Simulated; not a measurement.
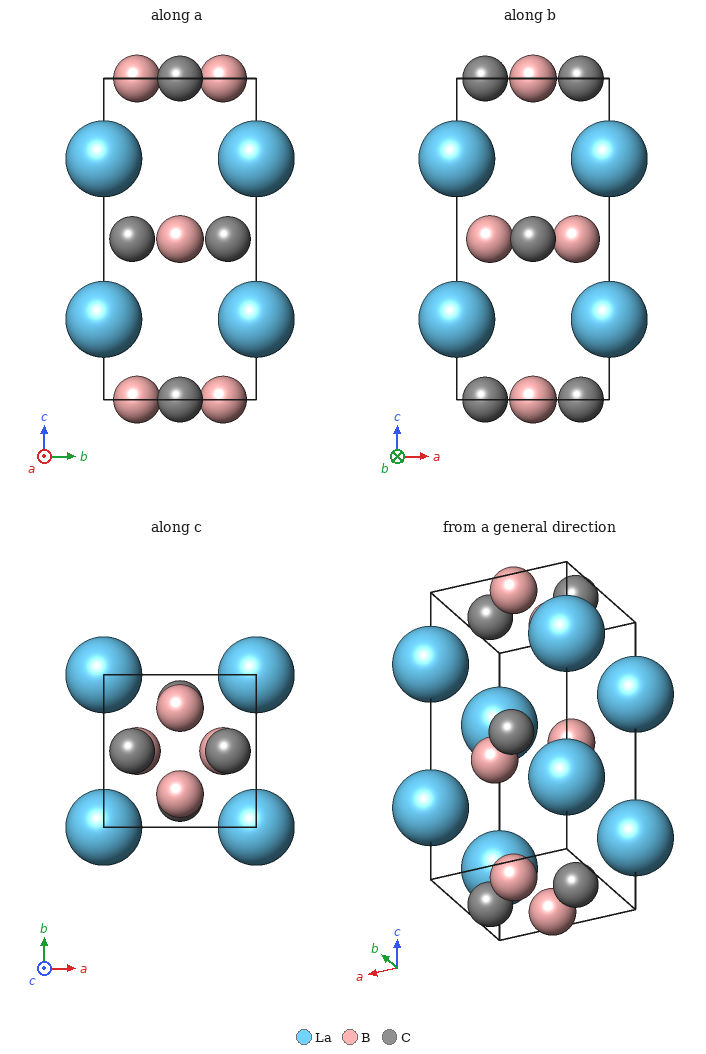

This spheres-only model is shown along the a axis, along the b axis, along the c axis and from a general direction. One conventional unit cell is framed, with atoms on its boundary repeated.

Lattice: a = 3.85 Å, b = 3.85 Å, c = 8.10 Å, α = 90.00°, β = 90.00°, γ = 90.00°.

### Count the atoms and give the formula.

LaB₂C₂. The cell holds 2 La, 4 B, 4 C, counting shared atoms by their share.

### Which of the 230 space groups is it?

P4_2/mmc (No. 131), with La on 2e, B on 4k and C on 4m.

The cell started as a structure based on an entry of the Crystallography Open Database. It was relaxed at fixed volume with DFT PBE, scalar-relativistic, plane waves, PAW.

PAW datasets: the set soft_1.

Timing: a run of the PBE fixed-volume relaxation behind this (10 atoms in its input) needed 27 s of wall time on 4 threads of AMD EPYC (Zen 3), with a peak memory of 0.56 GiB. The host was shared, so the time is rough. The program was a development build.
